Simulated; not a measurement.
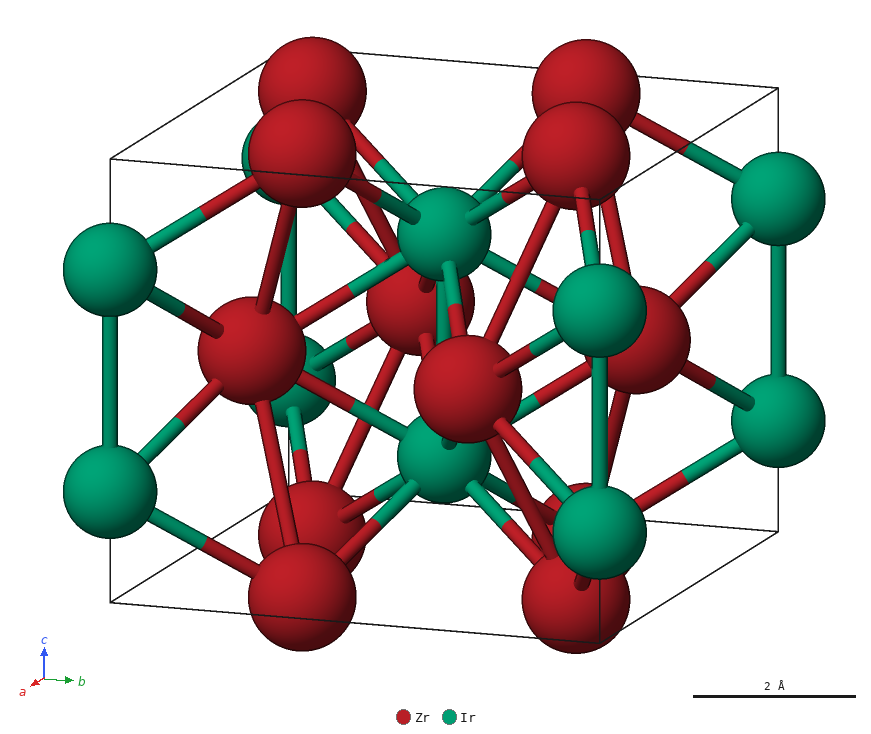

The image is a ball-and-stick drawing of a crystal, viewed slightly off an axis. Atoms at the boundary of the conventional unit cell (the box) are drawn once for each face, edge or corner they touch. Cell: a = 6.46 Å, b = 6.46 Å, c = 5.65 Å, α = 90.00°, β = 90.00°, γ = 90.00°.

The initial geometry was a structure listed in the Materials Project. Earlier steps of the study, as a rule a relaxation of our own, may have changed the cell and positions, so they can lie some per cent off the listed ones. It was the input of a calculation with the program.

**What can be read from this drawing?**

The solid is Zr$_{2}$Ir. The lattice is body-centred tetragonal and the space group I4/mcm (No. 140). Content of the cell: 8 Zr, 4 Ir (Z = 4). By contacts within bonding range, the coordination numbers are Zr 7 and Ir 10. Some metal-metal contacts may not be counted.

The calculation: unnamed code, DFT PBEsol, scalar-relativistic, plane waves, PAW, with plane waves up to 420 eV, k-points about 0.18 Å⁻¹ apart, Gaussian smearing of 0.1 eV, no spin polarisation.

**Does it come out as a metal, or with a gap?**

No gap: in this calculation bands cross the Fermi level.

**List the Bader charges.**

Zr +1.01 e; Ir -2.02 e.

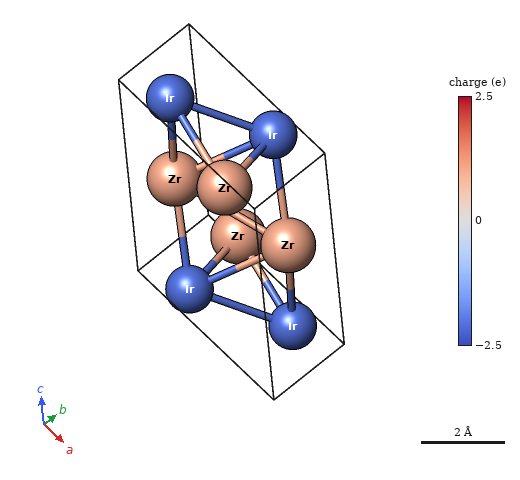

The atoms coloured by those charges. The run's cell of 6 atoms is drawn, so axes and origin can differ from the first picture.

**Can this geometry be taken as optimised?**

Yes. All forces vanish to within 0.01 eV/Å. The pressure is 0.0 GPa, close to zero.

A run of the PBEsol single point behind this (6 atoms in its input) took 69 s of wall time on 2 threads of Arm Neoverse V1, with a peak memory of 0.84 GiB. Command: `dft run input.yaml --threads 2 --pin off --max-ram 5120MiB --backend cpu --events-out ev --progress --plain --runs-dir out`. The host was shared, and the program was a development build.
